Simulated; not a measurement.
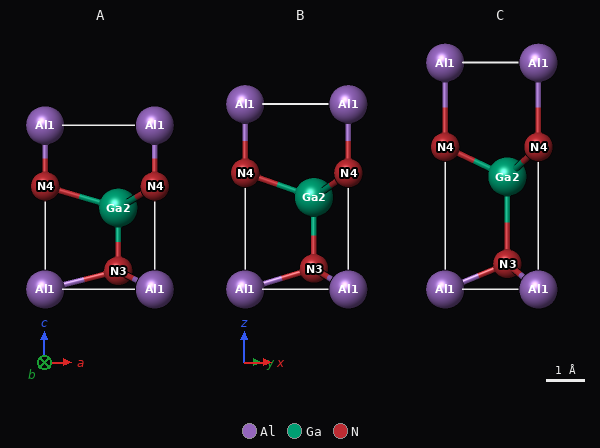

Frames of a one-coordinate scan of crystalline AlGaN2 (P3m1). x, y and z are the Cartesian axes of the input. A ball-and-stick model of the cell of the calculation, seen along the b axis.

The calculation used DFT r2SCAN, scalar-relativistic, plane waves, PAW. Set-up: plane-wave cutoff 500 eV; k-point mesh 12 × 12 × 6; occupations gaussian; smearing width 0.05 eV; no spin polarisation. Energies (free energies at the smearing named) are counted from the relaxed crystal.

What is being scanned?

Answer. The ratio of the cell's length along z to its lengths across, counted as 1 for the reference, is changed at fixed volume (a c/a path), with the atoms kept at their fractional coordinates. In the frames the relative ratio is 0.80 (A), 0.96 (B), 1.30 (C). Their energies are 515 meV/atom, 16 meV/atom, 571 meV/atom.

Cost: 9 of the runs behind this (r2SCAN single point; inputs of 4 atoms) took 28 to 40 s of wall time each (median 34 s), on one thread of Intel Xeon at 2.5 GHz (Skylake/Cascade Lake). The hosts were shared, and the program was a development build.
